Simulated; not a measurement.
Input

```
crystal:
  lattice:
    - [3.145, -2.25, 0.0]
    - [3.145, 2.25, 0.0]
    - [0.0, 0.0, 8.21]
  atoms:
    - { symbol: Cl, position: [0.386781, 0.628877, 0.400161] }
    - { symbol: Cl, position: [0.121346, 0.881678, 0.901593] }
    - { symbol: Cl, position: [0.62675, 0.367592, 0.601349] }
    - { symbol: Cl, position: [0.868194, 0.13529, 0.098594] }
hamiltonian:
  xc: pbesol
  pseudopotentials: { kind: paw }
kpoints:
  mp_grid: { grid: [7, 7, 4] }
scf:
  occupations: { method: fermi_dirac, width: 0.05 }
output:
  forces: true
  stress: true
  eigenvalues: true
  write_density: true
  write_potential: true
  elf: true
  volumetric_format: npy
```

Run with:

```sh
dft run input.yaml --threads 2 --pin off --max-ram 5632MiB --backend cpu --events-out ev --progress --plain --runs-dir out
```

Below, planes, directions and counts refer to the conventional cell (a = 3.87 Å, b = 3.87 Å, c = 8.21 Å, α = 90.00°, β = 90.00°, γ = 108.84°).

Space group P1; changed on purpose from its base cell (atoms moved at random by about 0.05 A); not relaxed (largest force 0.5 eV/Å).

Theory: Kohn-Sham DFT of a periodic cell, PBEsol, built-in PAW.

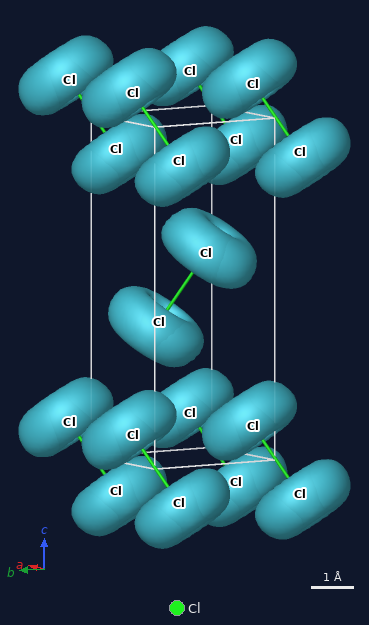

Cl. Isosurface of the ELF at 0.8 (cyan), seen at an oblique angle. Only the valence region is drawn (cores and ρ < 0.01 e/Å³ removed). Sticks mark near contacts.

In a PAW calculation such maps are meaningful between the atoms, not at the nuclei.

Where are the electrons localised?

At this value the surface marks out four regions wrapped around Cl (the valence shell of each), counted in one cell of 4 atoms. Regions shared between cells count once.

Values along some short contacts:
Cl–Cl (1.98 Å): the ELF peaks at about 0.75 between the atoms: localised, covalent bonding.
